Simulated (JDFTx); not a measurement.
Band-structure run of AgBr

System: AgBr (Fm-3m, 2 atoms in the cell).
Method: Kohn-Sham DFT of a periodic cell, PBEsol, SG15-PBE-1.2, no spin polarisation (JDFTx 1.7.0 (patched build)).

The structure derives from an entry of the Crystallography Open Database.

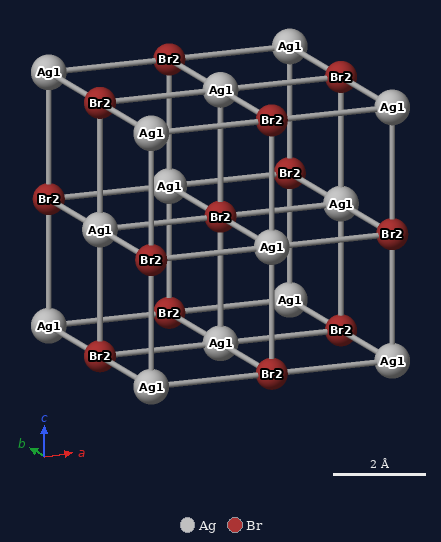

The structure (ball-and-stick view of the cell 4 times as large as that of the calculation, set on its symmetry axes, seen slightly off an axis; atoms are numbered from 1 in the order of the input). An atom can appear more than once, as a periodic image. Near neighbours in the periodic cell (some may lie outside the picture): Ag has 6 Br at 2.87 Å; Br has 6 Ag at 2.87 Å.

Input
```
include AgBr.lattice
coords-type Lattice
include AgBr.ionpos

ion-species pseudo/Ag.upf
ion-species pseudo/Br.upf
elec-cutoff 40 320
elec-ex-corr gga-PBEsol
elec-smearing Fermi 0.0018374661
elec-n-bands 19
electronic-minimize nIterations 30 energyDiffThreshold 1e-06
davidson-band-ratio 1.3
forces-output-coords Cartesian
include path.kpoints
symmetries none
fix-electron-density run.$VAR

dump-name bands.$VAR
dump End Ecomponents EigStats BandEigs Kpoints Forces
```

File AgBr.lattice
```
lattice \
    0.0000000000     5.4237974366     5.4237974366 \
    5.4237974366     0.0000000000     5.4237974366 \
    5.4237974366     5.4237974366     0.0000000000
```

File AgBr.ionpos
```
ion Ag     0.0000000000     0.0000000000     0.0000000000 1
ion Br     0.5000000000     0.5000000000     0.5000000000 1
```

File path.kpoints
```
kpoint +0.0000000000 +0.0000000000 +0.0000000000 0.020000000000
kpoint +0.0714285714 +0.0000000000 +0.0714285714 0.020000000000
kpoint +0.1428571429 +0.0000000000 +0.1428571429 0.020000000000
kpoint +0.2142857143 +0.0000000000 +0.2142857143 0.020000000000
kpoint +0.2857142857 +0.0000000000 +0.2857142857 0.020000000000
kpoint +0.3571428571 +0.0000000000 +0.3571428571 0.020000000000
kpoint +0.4285714286 +0.0000000000 +0.4285714286 0.020000000000
kpoint +0.5000000000 +0.0000000000 +0.5000000000 0.020000000000
kpoint +0.5000000000 +0.0833333333 +0.5833333333 0.020000000000
kpoint +0.5000000000 +0.1666666667 +0.6666666667 0.020000000000
kpoint +0.5000000000 +0.2500000000 +0.7500000000 0.020000000000
kpoint +0.4375000000 +0.3125000000 +0.7500000000 0.020000000000
kpoint +0.3750000000 +0.3750000000 +0.7500000000 0.020000000000
kpoint +0.3281250000 +0.3281250000 +0.6562500000 0.020000000000
kpoint +0.2812500000 +0.2812500000 +0.5625000000 0.020000000000
kpoint +0.2343750000 +0.2343750000 +0.4687500000 0.020000000000
kpoint +0.1875000000 +0.1875000000 +0.3750000000 0.020000000000
kpoint +0.1406250000 +0.1406250000 +0.2812500000 0.020000000000
kpoint +0.0937500000 +0.0937500000 +0.1875000000 0.020000000000
kpoint +0.0468750000 +0.0468750000 +0.0937500000 0.020000000000
kpoint +0.0000000000 +0.0000000000 +0.0000000000 0.020000000000
kpoint +0.0833333333 +0.0833333333 +0.0833333333 0.020000000000
kpoint +0.1666666667 +0.1666666667 +0.1666666667 0.020000000000
kpoint +0.2500000000 +0.2500000000 +0.2500000000 0.020000000000
kpoint +0.3333333333 +0.3333333333 +0.3333333333 0.020000000000
kpoint +0.4166666667 +0.4166666667 +0.4166666667 0.020000000000
kpoint +0.5000000000 +0.5000000000 +0.5000000000 0.020000000000
kpoint +0.5250000000 +0.4500000000 +0.5250000000 0.020000000000
kpoint +0.5500000000 +0.4000000000 +0.5500000000 0.020000000000
kpoint +0.5750000000 +0.3500000000 +0.5750000000 0.020000000000
kpoint +0.6000000000 +0.3000000000 +0.6000000000 0.020000000000
kpoint +0.6250000000 +0.2500000000 +0.6250000000 0.020000000000
kpoint +0.5625000000 +0.2500000000 +0.6875000000 0.020000000000
kpoint +0.5000000000 +0.2500000000 +0.7500000000 0.020000000000
kpoint +0.5000000000 +0.2916666667 +0.7083333333 0.020000000000
kpoint +0.5000000000 +0.3333333333 +0.6666666667 0.020000000000
kpoint +0.5000000000 +0.3750000000 +0.6250000000 0.020000000000
kpoint +0.5000000000 +0.4166666667 +0.5833333333 0.020000000000
kpoint +0.5000000000 +0.4583333333 +0.5416666667 0.020000000000
kpoint +0.5000000000 +0.5000000000 +0.5000000000 0.020000000000
kpoint +0.4791666667 +0.4791666667 +0.5416666667 0.020000000000
kpoint +0.4583333333 +0.4583333333 +0.5833333333 0.020000000000
kpoint +0.4375000000 +0.4375000000 +0.6250000000 0.020000000000
kpoint +0.4166666667 +0.4166666667 +0.6666666667 0.020000000000
kpoint +0.3958333333 +0.3958333333 +0.7083333333 0.020000000000
kpoint +0.3750000000 +0.3750000000 +0.7500000000 0.020000000000
kpoint +0.6250000000 +0.2500000000 +0.6250000000 0.020000000000
kpoint +0.5833333333 +0.1666666667 +0.5833333333 0.020000000000
kpoint +0.5416666667 +0.0833333333 +0.5416666667 0.020000000000
kpoint +0.5000000000 +0.0000000000 +0.5000000000 0.020000000000
```

Run on 1 thread of Arm Neoverse N1, 24 GiB of memory available, shared host.

Run as:
```bash
jdftx -c 1 -i bands.in -o bands.out
```

What the program printed
```
*************** JDFTx 1.7.0 (patched build) ***************

Input parsed successfully to the following command list (including defaults):
[... the input with its defaults ...]

---------- Initializing the Grid ----------
R =
[            0       5.4238       5.4238  ]
[       5.4238            0       5.4238  ]
[       5.4238       5.4238            0  ]
unit cell volume = 319.11
G =
[  -0.579224   0.579224   0.579224  ]
[   0.579224  -0.579224   0.579224  ]
[   0.579224   0.579224  -0.579224  ]
Minimum fftbox size, Smin = [  64  64  64  ]
Chosen fftbox size, S = [  64  64  64  ]

---------- Initializing tighter grid for wavefunction operations ----------
R =
[            0       5.4238       5.4238  ]
[       5.4238            0       5.4238  ]
[       5.4238       5.4238            0  ]
unit cell volume = 319.11
G =
[  -0.579224   0.579224   0.579224  ]
[   0.579224  -0.579224   0.579224  ]
[   0.579224   0.579224  -0.579224  ]
Minimum fftbox size, Smin = [  44  44  44  ]
Chosen fftbox size, S = [  48  48  48  ]

---------- Exchange Correlation functional ----------
Initalized PBEsol GGA exchange.
Initalized PBEsol GGA correlation.

---------- Setting up pseudopotentials ----------
Width of ionic core gaussian charges (only for fluid interactions / plotting) set to 0

Reading pseudopotential file 'pseudo/Ag.upf':
  'Ag' pseudopotential, 'PBE' functional
  Generated using ONCVPSP code by D. R. Hamann
  19 valence electrons, 0 orbitals, 6 projectors, 602 radial grid points, with lMax = 2
  Core radius for overlap checks: 2.16 bohrs.

Reading pseudopotential file 'pseudo/Br.upf':
  'Br' pseudopotential, 'PBE' functional
  Generated using ONCVPSP code by D. R. Hamann
  7 valence electrons, 0 orbitals, 6 projectors, 602 radial grid points, with lMax = 2
  Core radius for overlap checks: 2.33 bohrs.

Initialized 2 species with 2 total atoms.

Folded 50 k-points by 1x1x1 to 50 k-points.

---------- Setting up k-points, bands, fillings ----------
No reducable k-points.
Computing the number of bands and number of electrons
Calculating initial fillings.
nElectrons:  26.000000   nBands: 19   nStates: 50

----- Setting up reduced wavefunction bases (one per k-point) -----
average nbasis = 3854.840 , ideal nbasis = 3855.888

---------- Setting up ewald sum ----------
Optimum gaussian width for ewald sums = 2.463395 bohr.
Real space sum over 1331 unit cells with max indices [  5  5  5  ]
Reciprocal space sum over 2197 terms with max indices [  6  6  6  ]

---------- Allocating electronic variables ----------
Reading n from file 'run.n' ... done
Initializing wave functions:  (No orbitals for LCAO)  bandwidth-limited random numbers

----------- Band structure minimization -------------
Minimization will be done independently for each quantum number.

---- Minimization of quantum number:     0  [ +0.0000000 +0.0000000 +0.0000000 ]  0.040000000 ----
BandDavidson: Iter:   0  Eband: +0.409749708698269
BandDavidson: Iter:   1  Eband: +0.067890193944379  dEband: -3.418595e-01
BandDavidson: Iter:   2  Eband: -0.055060276391376  dEband: -1.229505e-01
BandDavidson: Iter:   3  Eband: -0.092137911644985  dEband: -3.707764e-02
[... 967 lines of inner loops ...]
BandDavidson: Iter:  14  Eband: -0.110767678750165  dEband: -1.415125e-06
BandDavidson: Iter:  15  Eband: -0.110768552898159  dEband: -8.741480e-07
BandDavidson: Converged (dEband<1.000000e-06)
	FillingsUpdate:  mu: +0.321420617  nElectrons: 26.000000
WARNING: these k-points are no uniform mesh, so that mu and the fillings of partly filled bands are only those of these points: take mu from the calculation that made the density or potential.

Dumping 'bands.eigStats' ...
	eMin: -3.015753 at state 0 ( [ +0.000000 +0.000000 +0.000000 ] spin 0 )
	HOMO: +0.314181 at state 26 ( [ +0.500000 +0.500000 +0.500000 ] spin 0 )
	mu  : +0.321421
	LUMO: +0.326814 at state 0 ( [ +0.000000 +0.000000 +0.000000 ] spin 0 )
	eMax: +0.860735 at state 7 ( [ +0.500000 +0.000000 +0.500000 ] spin 0 )
	HOMO-LUMO gap: +0.012633
	Optical gap  : +0.078289 at state 0 ( [ +0.000000 +0.000000 +0.000000 ] spin 0 )
Done!
```

Key numbers

| quantity | value |
| --- | --- |
| outcome | converged |
| space group (tolerance 0.01 Å) | Fm-3m (225) |
| electrons treated | 26 |
| gap on the band path | 0.34 eV |
| wall time | 2.5 min |
| peak memory | 0.12 GiB |

The settings depart from the standard set-up of this series, which can bear on the numbers. Points of doubt noted for this run: coarse mesh.
